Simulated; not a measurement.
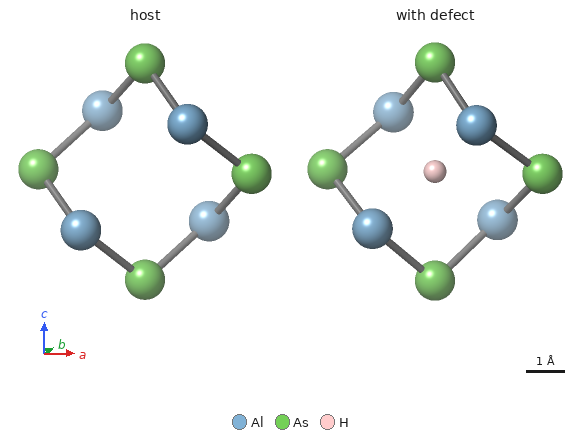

Left: perfect AlAs. Right: the same region with one point defect, after relaxing the atoms in a supercell of 32 sites. Style: ball-and-stick. Shown: the atoms within 4.6 Å of one point, in a slice 5.0 Å thick across the line of sight, slightly off an axis.

All numbers below come from DFT PBE, scalar-relativistic, plane waves, PAW. (plane-wave cutoff 420 eV; k-point mesh 2 × 2 × 2; occupations gaussian; smearing width 0.01 eV; mesh shifted by (0.5, 0.5, 0.5); no spin polarisation) The cell is small and the k-mesh coarse, so the numbers are rough. A uniform background neutralises the charged cell. The axes drawn are those of the host's conventional cell.

**What kind of defect was made?**

An extra hydrogen atom is put between the host's atoms (an interstitial).

The charge state of the cell is +1.

**How does the lattice respond?**

The H atom starts at a place that has, in the undisturbed host, about 4 Al at 2.48 Å, 6 As at 2.86 Å around it and ends with 4 Al at 2.42 Å, 6 As at 2.89 Å. Of the host's atoms, an aluminium atom moves furthest from its site, by 0.06 Å.

Wall time of the runs, where recorded: PBE single point (32 atoms), 13 s on 4 threads of Arm Neoverse V1; PBE relaxation (33 atoms), 14 s on 4 threads of Intel Xeon Platinum 8488C (Sapphire Rapids). The times give a sense of scale, and aren't a controlled comparison. The machines were shared, so the times are rough. The program was a development build.
